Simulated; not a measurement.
Consider this structure.

```
Cu O
1.0
     2.82523    0.00000    0.00000
     0.00000   10.42149    0.00000
     0.00000    0.00000    4.34342
Cu O
4 8
Cartesian
  1.4126 6.9538 1.0859
  0.0000 8.6785 3.2576
  0.0000 1.7430 1.0859
  1.4126 3.4677 3.2576
  0.0000 5.7473 1.0859
  1.4126 9.8849 3.2576
  0.0000 8.2222 1.0859
  1.4126 7.4100 3.2576
  1.4126 0.5366 1.0859
  0.0000 4.6742 3.2576
  1.4126 3.0115 1.0859
  0.0000 2.1992 3.2576
```

> Interpret the file: composition, symmetry and coordination.

Formula: CuO2. The atoms follow space group Cmcm (No. 63); the Bravais lattice is base-centred orthorhombic. Content of the cell: 4 Cu, 8 O (Z = 4). Each Cu has six O in a distorted octahedral arrangement at 1.86 to 2.22 Å. O takes two kinds of site: 4c with two Cu in a bent arrangement at 1.86 Å; 4c with four Cu at 1.90 to 2.22 Å. Some metal-metal contacts may not be counted. The contacts within bonding distance build CuO2 layers parallel to (010).

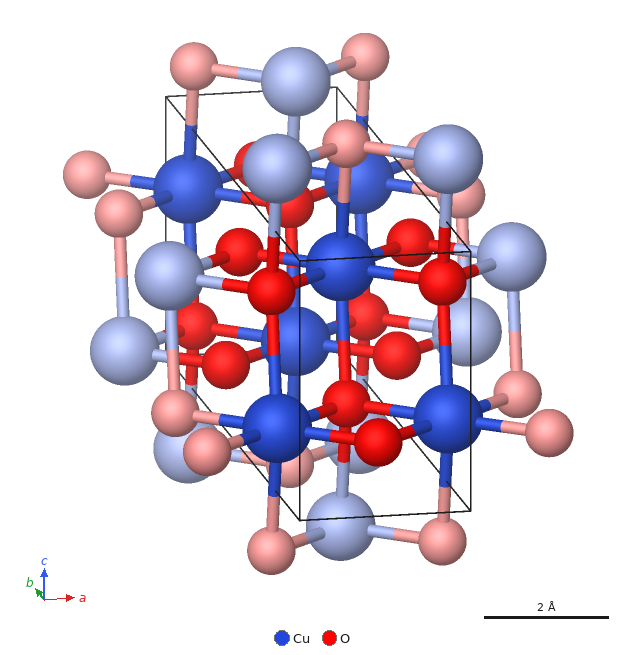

Crystal structure, ball-and-stick style, seen slightly off an axis. Atoms at the boundary of the conventional unit cell (the box) are drawn once for each face, edge or corner they touch. Every bond is drawn to its end, so some atoms lie outside the box, in fainter colours. Colours: copper blue, oxygen red.

It goes back to a structure listed in the Materials Project. Earlier steps of the study may have refined or changed the cell and positions. It was run through an electronic-structure code as a DFT input.

Run time: the PBE single point behind this (6 atoms in its input) took 54 s on one thread of Intel Xeon at 2.5 GHz (Skylake/Cascade Lake), with a peak memory of 0.45 GiB. Command: `dft run input.yaml --threads 1 --pin off --max-ram 2560MiB --backend cpu --events-out ev --progress --plain --runs-dir out`. The host was shared, so the time is rough. The program was a development build.
